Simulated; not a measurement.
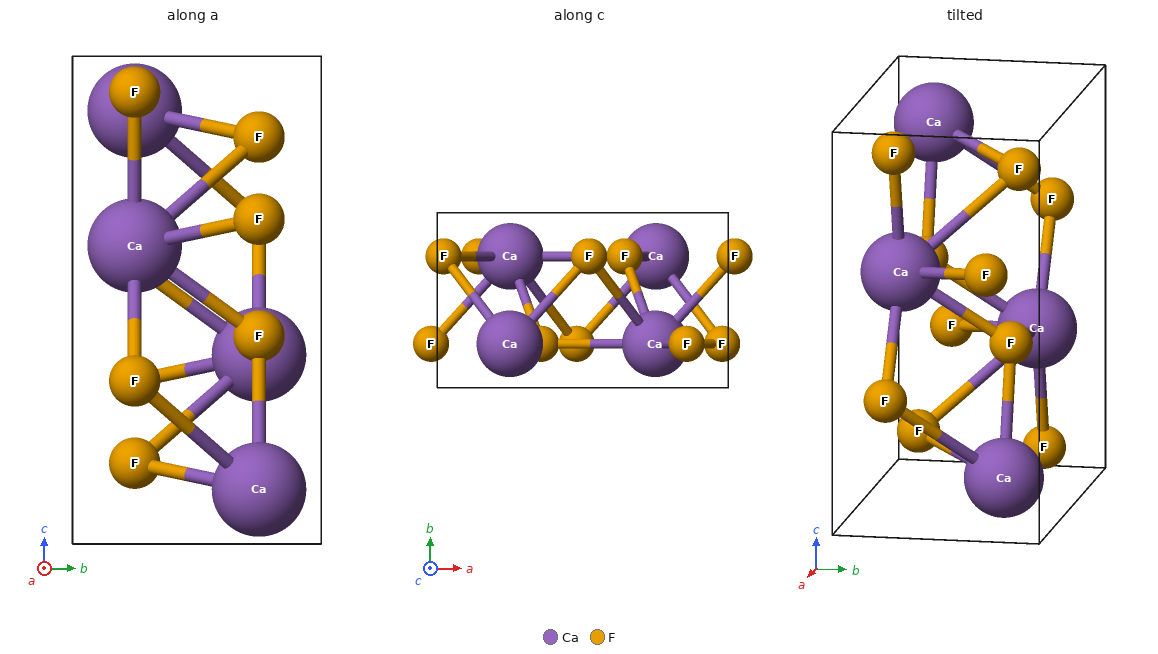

Shown here is a ball-and-stick view of the crystal, taken along the a axis, along the c axis and slightly off an axis. Thin lines show the conventional unit cell, with boundary atoms drawn in all their periodic places.

Unit-cell dimensions: a = 5.929 Å, b = 3.564 Å, c = 6.992 Å, α = 90.00°, β = 90.00°, γ = 90.00°.

Bonds shown: Ca–F up to 2.94 Å (cut-off distances).

Question: What is the chemical formula?

Answer: CaF2. The cell holds 4 Ca, 8 F, counting shared atoms by their share.

Question: Identify the space group.

Answer: Pnma (No. 62), with Ca on 4c, F on 4c and F on 4c.

Question: How do the bonded atoms link up through the crystal?

Answer: The bonds build a three-dimensional framework.

The structure was taken from a structure listed in the Materials Project. Earlier steps of the study may have refined or changed the cell and positions. It was the input of a calculation with the program.

At this level of theory the cell isn't at rest (stretched, at -7 GPa), so its distances can differ from those at equilibrium, the more so the softer the solid.

Timing: a run of the LDA single point behind this (12 atoms in its input) took 8.4 s on 2 threads of virtual AMD Turin (Zen 5), with a peak memory of 0.55 GiB. Command: `dft run input.yaml --threads 2 --pin off --max-ram 5120MiB --backend cpu --events-out ev --progress --plain --runs-dir out`. The host was shared with other jobs. The program was a development build.
